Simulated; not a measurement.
## Run report: WS2, band-structure calculation

WS2 (R3m, 3 atoms in the cell), computed with DFT, LDA, all-electron LAPW, scalar-relativistic, no spin polarisation.

The structure derives from an entry of the Crystallography Open Database. Figures and captions count atoms from 1; the log counts them from 0 in places.

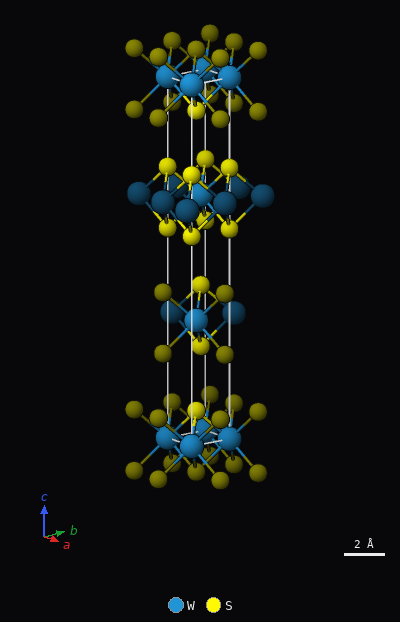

Figure 1. The input geometry (ball-and-stick view of the cell 3 times as large as that of the calculation, set on its symmetry axes, seen slightly off an axis; neighbours outside the cell are drawn fainter). An atom can appear more than once, as a periodic image. Near neighbours in the periodic cell (some may lie outside the picture): W has 6 S at 2.39 to 2.42 Å; S has 3 W at 2.39 to 2.42 Å.

### Input file
```yaml
crystal:
  lattice:
    - [1.5790003843, 0.9116362969, 6.16333]
    - [-1.5790003843, 0.9116362969, 6.16333]
    - [0.0, -1.8232725938, 6.16333]
  atoms:
    - { symbol: W, position: [0.0, 0.0, 0.0] }
    - { symbol: S, position: [0.7503, 0.7503, 0.7503] }
    - { symbol: S, position: [0.581, 0.581, 0.581] }
kpoints:
  mp_grid: { grid: [13, 13, 13] }
  band_path:
    path:
      - [0.0, 0.0, 0.0]
      - [0.5, 0.5, 0.5]
      - [0.8187478403, 0.1812521597, 0.5]
      - [0.5, -0.1812521597, 0.1812521597]
      - [0.5, 0.0, 0.0]
      - [0.0, 0.0, 0.0]
      - [0.3406260799, -0.3406260799, 0.0]
      - [0.6593739201, 0.0, 0.3406260799]
      - [0.5, 0.0, 0.5]
    npoints: 14
scf:
  occupations: { method: fermi_dirac, width: 0.08 }
hamiltonian:
  xc: lda
  pseudopotentials: { kind: all_electron, lapw: { basis_error: 0.0005 } }
output:
  forces: true
  stress: true
  eigenvalues: true
  populations: true
  dos: { projected: true, de: 0.2, e_range: [-14, 8] }
```

Hardware: 1 thread of Intel Xeon (Sapphire Rapids), 64 GiB of memory available, shared host.

Launch command:
```bash
dft run input.yaml --threads 1 --pin off --max-ram 6144MiB --backend cpu --events-out ev --progress --plain --runs-dir out
```

### What the program printed
```
W: projections on atomic orbitals take those of the free atom 1s2 2s2 2p6 3s2 3p6 3d10 4s2 4p6 4d10 4f14 5s2 5p6 5d4 6s2, of charge +0.00 (hamiltonian.pseudopotentials.projection_atoms)
S: projections on atomic orbitals take those of the free atom 1s2 2s2 2p6 3s2 3p4, of charge +0.00 (hamiltonian.pseudopotentials.projection_atoms)
LAPW: plane waves up to 9.101 Å⁻¹, error target 5.0e-4 eV per atom; small_component_spin mean_spin; S in spheres of 1.031 Å, 14 of its electrons in bands, Dirac shells []; W in spheres of 1.359 Å, 44 of its electrons in bands, Dirac shells [] (how accurate: hamiltonian.pseudopotentials.lapw.basis_error, Limitations)
Engine: dft, x86_64-unknown-linux-gnu
Pseudopotentials: kind: all_electron
Pseudopotential: W, LAPW, valence charge 44, lapw/all_electron/scalar/gaussian/W, Koelling and Harmon's equation, gaussian nucleus
Pseudopotential: S, LAPW, valence charge 14, lapw/all_electron/scalar/gaussian/S, Koelling and Harmon's equation, gaussian nucleus
Functional definition: SPW92
  exchange = slater_x
  correlation = pw_c
Crystal: 3 atoms, lattice volume = 53.232 Å³
Basis set: ecut = 315.5670315996205 eV, 689 PW (Γ), FFT grids on a1−a3, a2−a3, a3, exchange–correlation at level 2
Bands: 44, of which v1, the nominal top of the filled ones, is band 36 counted from 1 (35 counted from 0)
Symmetry: 6 space group operations
Space group: R3m (ITA 160), of the structure as read, at distance tolerance 3.8e-5 Å
k-points: 231 of 2197 (time reversal used)
Non-local potential: W, projectors of the file, none
Non-local potential: S, projectors of the file, none
Initial density: superposition of atomic densities (chi_scale 0.1, normalization cell, long waves kept (reshape's long-wave potential 0.08 eV rms))
Initial wavefunctions: plane waves of lowest kinetic energy (no species holds an atomic orbital)
Functional: x = slater, c = lda
iter 1 solved again at ethr=1.20e-3 eV; its pass at ethr=1.00e-1 eV (dr2=8.63e-1 eV) is discarded
SCF iter   1: F=—  HF=-460611.052099 eV  |F-HF|=—  |Δ(HF+E_count)|=         —  Δρ=3.76e-2  dr2=8.64e-1  ethr=1.20e-3  ⟨swp⟩=2.0  Hψ=65351  notcnv=0
preconditioner: auto → Resta (q_TF=auto, 2.869 Å⁻¹)  ε∞=2.9  [insulator: Δε(μ)=0.979 eV  Ē_g=21.047 eV  σ=0.080 eV  W_gap=0.99  n_scr=28 (ndim 8)  ℏωp=28.8 eV  f_vac=0.133  D(μ)=0.00/eV (n_scr^D=0)  ε∞_Penn≈2.9]
SCF iter   2: F=—  HF=-460610.735820 eV  |F-HF|=—  |Δ(HF+E_count)|=   3.16e-1  Δρ=1.79e-2  dr2=4.45e-1  ethr=1.20e-3  ⟨swp⟩=2.4  Hψ=30193  notcnv=0
SCF iter   3: F=—  HF=-460610.659880 eV  |F-HF|=—  |Δ(HF+E_count)|=   7.59e-2  Δρ=1.25e-2  dr2=9.52e-2  ethr=6.18e-4  ⟨swp⟩=2.3  Hψ=29803  notcnv=0
iter 4 solved again at ethr=9.99e-6 eV; its pass at ethr=1.32e-4 eV (dr2=7.19e-3 eV) is discarded
SCF iter   4: F=—  HF=-460610.628243 eV  |F-HF|=—  |Δ(HF+E_count)|=   3.16e-2  Δρ=3.63e-3  dr2=7.19e-3  ethr=9.99e-6  ⟨swp⟩=2.0  Hψ=50112  notcnv=0
SCF iter   5: F=—  HF=-460610.627596 eV  |F-HF|=—  |Δ(HF+E_count)|=         —  Δρ=5.99e-4  dr2=2.57e-4  ethr=9.99e-6  ⟨swp⟩=2.0  Hψ=28422  notcnv=0
the basis was enlarged: its passes take 13.4 MiB over the memory plan, 1 of 1 planned eigensolver slots
SCF iter   6: F=—  HF=-460610.627596 eV  |F-HF|=—  |Δ(HF+E_count)|=   5.14e-7  Δρ=2.47e-4  dr2=6.06e-5  ethr=3.57e-7  ⟨swp⟩=3.0  Hψ=28845  notcnv=0
SCF iter   7: F=—  HF=-460610.627563 eV  |F-HF|=—  |Δ(HF+E_count)|=   3.29e-5  Δρ=7.69e-5  dr2=4.11e-6  ethr=8.42e-8  ⟨swp⟩=2.0  Hψ=28426  notcnv=0
SCF iter   8: F=—  HF=-460610.627563 eV  |F-HF|=—  |Δ(HF+E_count)|=   1.64e-7  Δρ=3.26e-5  dr2=7.73e-7  ethr=5.71e-9  ⟨swp⟩=2.3  Hψ=28505  notcnv=0
SCF iter   9: F=—  HF=-460610.627564 eV  |F-HF|=—  |Δ(HF+E_count)|=   2.62e-7  Δρ=1.13e-5  dr2=1.89e-7  ethr=1.07e-9  ⟨swp⟩=3.0  Hψ=29657  notcnv=0
SCF iter  10: F=-460610.627564 eV  HF=-460610.627564 eV  |F-HF|=1.51e-9  |Δ(HF+E_count)|=   5.45e-8  Δρ=4.45e-6  dr2=1.52e-8  ethr=2.62e-10  ⟨swp⟩=2.0  Hψ=28425  notcnv=0
SCF 1 converged in 10 iterations: F = -460610.627564 eV  dr2 = 1.52e-8
```

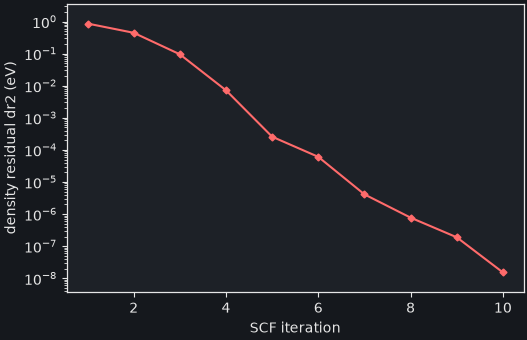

Figure 2. Convergence of the self-consistent field: density residual dr2 against the SCF iteration. The residual falls at every step.

```
NSCF: frozen V_eff on 113 k-points
SCF converged after 10 iterations
Free energy (F): -460610.627564 eV
Harris-Foulkes:  -460610.627564 eV  (|F-HF|=1.51e-9)
Internal energy: -460610.627526 eV  (E = F + TS)
E sigma→0 (E₀):  -460610.627545 eV
Entropy (-TS):   -0.000038 eV (-0.013 meV/atom)
Fermi energy:    14.481320 eV
--- Per-component energies (eV) ---
  E_band       = -7349.028511
  E_kinetic    = 513203.213543
  E_xc         = -9906.537665
  E_electrostatic = -963907.303404  (all electrons and nuclei)
  E_smearing   = -0.000038  (= −TS)
  E_closure    = 0.000000  (closes the sum)
  E_atoms      = -460585.883651  (free atoms, spherical and without spin; not in F)
  Σ components = -460610.627564   (vs F -460610.627564, Δ=0.00e0)
  Basis errors (estimates in eV, not in F): energy 2.2e-4 per atom: plane waves 2.0e-4 (1.1e-4 summed), levels above the bands 2.1e-50, relativity 6.2e-9, radial functions 2.3e-5, core shells 3.3e-8; eigenvalues (radial functions only) 6.0e-7; not estimated: angular momenta, meshes, grids; target (lapw.basis_error) 5.0e-4; muffin-tin radii S 1.031 Å, W 1.359 Å
--- Forces (eV/Å), atoms counted from 1 ---
  atom   1  W     -0.00000000    -0.00000000    -0.58451819
  atom   2  S     -0.00000000    -0.00000000     0.02064125
  atom   3  S      0.00000000     0.00000000     0.56385709
  max |Σ_I F_I| component: 1.98e-5 eV/Å
--- Stress (GPa, compression-positive) ---
       -3.760779       0.000000      -0.000000
        0.000000      -3.760779      -0.000000
       -0.000000      -0.000000      -3.314198
  P = ⅓ Tr σ = -3.6119 GPa (-36.119 kbar)
--- Band table (eV; the first three rows and the last of 231) ---
  k-point 0: bands = ["-403.5660", "-403.5633", "-403.5633", "-219.1720", "-219.1720", "-219.1614", "-219.1614", "-219.1525", "-190.9685", "-190.9618", "-136.6803", "-136.6803", "-136.6739", "-136.6739", "-136.6421", "-136.6295", "-60.4696", "-24.7763", "-24.5877", "-24.5877", "-14.7759", "-14.7759", "-14.7673", "-14.7547", "-14.7547", "-14.7518", "-14.7478", "-1.5348", "0.4826", "6.4022", "10.5306", "10.5306", "11.7842", "11.7842", "12.5353", "12.8319", "16.2432", "16.2432", "16.6059", "16.6059", "18.6813", "21.7457", "22.3862", "23.9485"]
  k-point 1: bands = ["-403.5660", "-403.5633", "-403.5633", "-219.1720", "-219.1720", "-219.1614", "-219.1614", "-219.1525", "-190.9685", "-190.9618", "-136.6803", "-136.6803", "-136.6739", "-136.6739", "-136.6421", "-136.6295", "-60.4685", "-24.7725", "-24.6093", "-24.5927", "-14.7760", "-14.7756", "-14.7666", "-14.7551", "-14.7548", "-14.7515", "-14.7486", "-1.4319", "0.5117", "6.5290", "10.2722", "10.6314", "11.3821", "11.6235", "12.6189", "12.9224", "16.1305", "16.3351", "16.3710", "16.5750", "19.1571", "22.1465", "22.4581", "23.8041"]
  k-point 2: bands = ["-403.5660", "-403.5633", "-403.5633", "-219.1720", "-219.1720", "-219.1614", "-219.1614", "-219.1525", "-190.9685", "-190.9618", "-136.6803", "-136.6803", "-136.6739", "-136.6739", "-136.6421", "-136.6295", "-60.4655", "-24.7617", "-24.6685", "-24.6065", "-14.7762", "-14.7748", "-14.7649", "-14.7562", "-14.7552", "-14.7507", "-14.7505", "-1.1358", "0.5956", "6.8799", "9.6534", "10.6662", "10.9038", "11.2492", "12.5626", "12.8876", "15.6270", "16.2726", "16.3676", "16.9015", "20.1511", "22.3629", "22.9541", "23.6877"]
  k-point 230: bands = ["-403.5660", "-403.5633", "-403.5633", "-219.1720", "-219.1720", "-219.1614", "-219.1614", "-219.1525", "-190.9685", "-190.9618", "-136.6803", "-136.6803", "-136.6739", "-136.6739", "-136.6421", "-136.6295", "-60.4685", "-24.7725", "-24.6093", "-24.5927", "-14.7760", "-14.7756", "-14.7666", "-14.7551", "-14.7548", "-14.7515", "-14.7486", "-1.2039", "0.0831", "7.5860", "10.0336", "10.2591", "10.6142", "11.6574", "11.8298", "13.8875", "16.2396", "16.3272", "16.3890", "16.5769", "19.3787", "22.6123", "23.1842", "23.7688"]
--- Löwdin populations: 3 sites ---
  site symbol       q [e]
     0      W     73.5701
     1      S     16.0927
     2      S     16.1069
  spilling = 0.002174 (of n_electrons = 106.000000)
```

### File dos.tsv
```
# E-E_F[eV]	g_bin_mean(E)[states/eV]	N(E)
# format = dft-dos/2
# fermi_ev = 14.481320
# fermi_mp_grid = 13 13 13
# fermi_mp_shift = 0 0 0
# g_bin_mean(E): the states in a bin one row spacing wide, centred on E, divided by that spacing. States that the method places at a single energy (under output.dos.method: tetrahedron, those of a tetrahedron whose four corners have one energy) are counted whole in the row whose bin holds that energy (on the edge of two bins, in the lower row). The sum of g_bin_mean over a run of rows, times the row spacing, is the number of states from half a spacing under the first of them to half a spacing over the last (a plain sum, not the trapezoid rule).
-14.000000	2.144156e0	5.534523e1
-13.800000	3.233022e0	5.586708e1
-13.600000	3.921202e0	5.661201e1
-13.400000	4.299115e0	5.751368e1
-13.200000	6.208759e-1	5.800000e1
-13.000000	0.000000e0	5.800000e1
-12.800000	0.000000e0	5.800000e1
-12.600000	0.000000e0	5.800000e1
-12.400000	0.000000e0	5.800000e1
-12.200000	0.000000e0	5.800000e1
-12.000000	0.000000e0	5.800000e1
-11.800000	0.000000e0	5.800000e1
-11.600000	0.000000e0	5.800000e1
-11.400000	0.000000e0	5.800000e1
-11.200000	0.000000e0	5.800000e1
-11.000000	0.000000e0	5.800000e1
-10.800000	0.000000e0	5.800000e1
-10.600000	0.000000e0	5.800000e1
-10.400000	0.000000e0	5.800000e1
-10.200000	0.000000e0	5.800000e1
-10.000000	0.000000e0	5.800000e1
-9.800000	0.000000e0	5.800000e1
-9.600000	0.000000e0	5.800000e1
-9.400000	0.000000e0	5.800000e1
-9.200000	0.000000e0	5.800000e1
-9.000000	0.000000e0	5.800000e1
-8.800000	0.000000e0	5.800000e1
-8.600000	0.000000e0	5.800000e1
-8.400000	0.000000e0	5.800000e1
-8.200000	0.000000e0	5.800000e1
-8.000000	4.632348e-2	5.800133e1
-7.800000	1.448584e-1	5.802065e1
-7.600000	8.719959e-1	5.810365e1
-7.400000	1.311926e0	5.833718e1
-7.200000	1.642172e0	5.862696e1
-7.000000	3.185469e0	5.904155e1
-6.800000	1.871320e0	5.962526e1
-6.600000	2.157853e0	6.007827e1
-6.400000	2.009471e0	6.044168e1
-6.200000	1.347579e0	6.080292e1
-6.000000	1.085043e0	6.102335e1
-5.800000	1.585792e0	6.128409e1
-5.600000	2.925487e0	6.165724e1
-5.400000	4.093495e0	6.243369e1
-5.200000	1.839381e0	6.311870e1
-5.000000	1.098973e0	6.330969e1
-4.800000	1.954589e0	6.361794e1
-4.600000	3.888425e0	6.409811e1
-4.400000	3.371181e0	6.499484e1
-4.200000	1.807517e0	6.547619e1
-4.000000	1.442299e0	6.579146e1
-3.800000	1.985272e0	6.611707e1
-3.600000	1.601882e0	6.653580e1
-3.400000	2.540126e0	6.681763e1
-3.200000	4.160836e0	6.763346e1
-3.000000	2.999203e0	6.829185e1
-2.800000	2.622325e0	6.887266e1
-2.600000	2.412683e0	6.939239e1
-2.400000	1.147469e0	6.973667e1
-2.200000	1.385494e0	6.993230e1
-2.000000	3.284012e0	7.037939e1
-1.800000	2.377819e0	7.103349e1
-1.600000	1.709426e0	7.142374e1
-1.400000	1.033688e0	7.169853e1
-1.200000	6.009931e-1	7.187132e1
-1.000000	2.169275e-1	7.193211e1
-0.800000	1.466417e-1	7.196819e1
-0.600000	8.763639e-2	7.199166e1
-0.400000	6.417977e-3	7.200000e1
-0.200000	0.000000e0	7.200000e1
0.000000	0.000000e0	7.200000e1
0.200000	0.000000e0	7.200000e1
0.400000	0.000000e0	7.200000e1
0.600000	1.462520e-1	7.200053e1
0.800000	7.337420e-1	7.208008e1
1.000000	1.522321e0	7.231509e1
1.200000	2.118441e0	7.267346e1
1.400000	2.545481e0	7.315801e1
1.600000	4.441261e0	7.377515e1
1.800000	3.942369e0	7.472420e1
2.000000	3.254610e0	7.540313e1
2.200000	4.619610e0	7.626023e1
2.400000	2.407332e0	7.693285e1
2.600000	2.250880e0	7.735706e1
2.800000	2.281679e0	7.782722e1
3.000000	1.701401e0	7.824885e1
3.200000	6.498611e-1	7.845642e1
3.400000	1.583642e0	7.862897e1
3.600000	2.524831e0	7.909485e1
3.800000	1.503987e0	7.951725e1
4.000000	1.028304e0	7.974728e1
4.200000	9.050817e-1	7.994291e1
4.400000	6.277612e-1	8.010792e1
4.600000	5.403820e-1	8.020807e1
4.800000	6.221704e-1	8.032638e1
5.000000	7.080239e-1	8.045741e1
5.200000	8.431640e-1	8.061268e1
5.400000	1.077430e0	8.080464e1
5.600000	1.023978e0	8.102320e1
5.800000	8.590364e-1	8.120718e1
6.000000	9.252461e-1	8.138271e1
6.200000	1.196202e0	8.158514e1
6.400000	1.516560e0	8.186962e1
6.600000	1.474276e0	8.216889e1
6.800000	1.297315e0	8.244057e1
7.000000	1.509470e0	8.272454e1
7.200000	1.762711e0	8.304335e1
7.400000	1.742255e0	8.340885e1
7.600000	1.865372e0	8.373332e1
7.800000	2.568803e0	8.419214e1
8.000000	2.649155e0	8.478510e1
```

### File populations.tsv
```
# site	symbol	l	j	q
# orbitals = lowdin
# n_electrons = 106.000000
# spilling = 0.002174
# projection_atom_W: 1s2 2s2 2p6 3s2 3p6 3d10 4s2 4p6 4d10 4f14 5s2 5p6 5d4 6s2
# projection_atom_S: 1s2 2s2 2p6 3s2 3p4
0	W	0_1S	-	1.999999
0	W	0_2S	-	1.999988
0	W	0_3S	-	1.999861
0	W	0_4S	-	1.998504
0	W	0_5S	-	1.974208
0	W	0_6S	-	0.611272
0	W	1_2P	-	6.000000
0	W	1_3P	-	5.999996
0	W	1_4P	-	5.999964
0	W	1_5P	-	5.996227
0	W	2_3D	-	9.999998
0	W	2_4D	-	9.999956
0	W	2_5D	-	4.990563
0	W	3_4F	-	13.999518
1	S	0_1S	-	1.999913
1	S	0_2S	-	1.994951
1	S	0_3S	-	1.781533
1	S	1_2P	-	5.999264
1	S	1_3P	-	4.316990
2	S	0_1S	-	1.999919
2	S	0_2S	-	1.995321
2	S	0_3S	-	1.793047
2	S	1_2P	-	5.999315
2	S	1_3P	-	4.319265
```

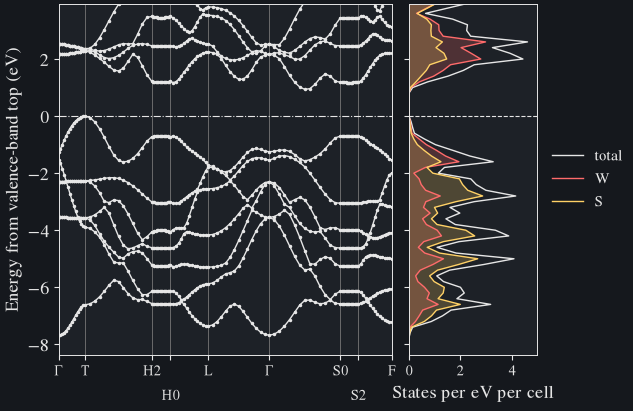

Figure 3. Band structure along Γ–T–H2–H0–L–Γ–S0–S2–F and density of states (projected on atomic shells), with energies from the valence-band top. There is a gap of 0.94 eV on this path, indirect, from T to between Γ and S0.

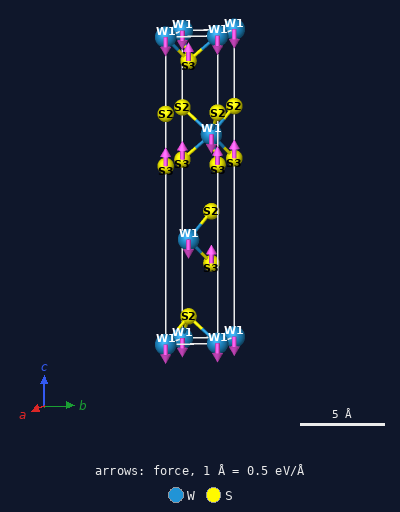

Figure 4. Forces on the atoms as pink arrows (ball-and-stick view of the cell 3 times as large as that of the calculation, set on its symmetry axes, seen slightly off an axis; atoms are numbered from 1 in the order of the input); the smallest are left out. The largest act on W1 (0.58 eV/Å); S3 (0.56 eV/Å). The geometry is not a stationary point of this energy.

### Summary

```tsv
quantity	value
outcome	converged
space group (tolerance 0.01 Å)	R3m (160)
electrons in bands	72
free energy	−460610.6276 eV
Fermi energy	14.481 eV
pressure	−3.61 GPa
electronic character	gap of 0.94 eV
largest force (length of the vector)	0.585 eV/Å
wall time	3.7 min
peak memory	1.2 GiB
```

### Notes

Spin–orbit coupling is left out, which matters for W.
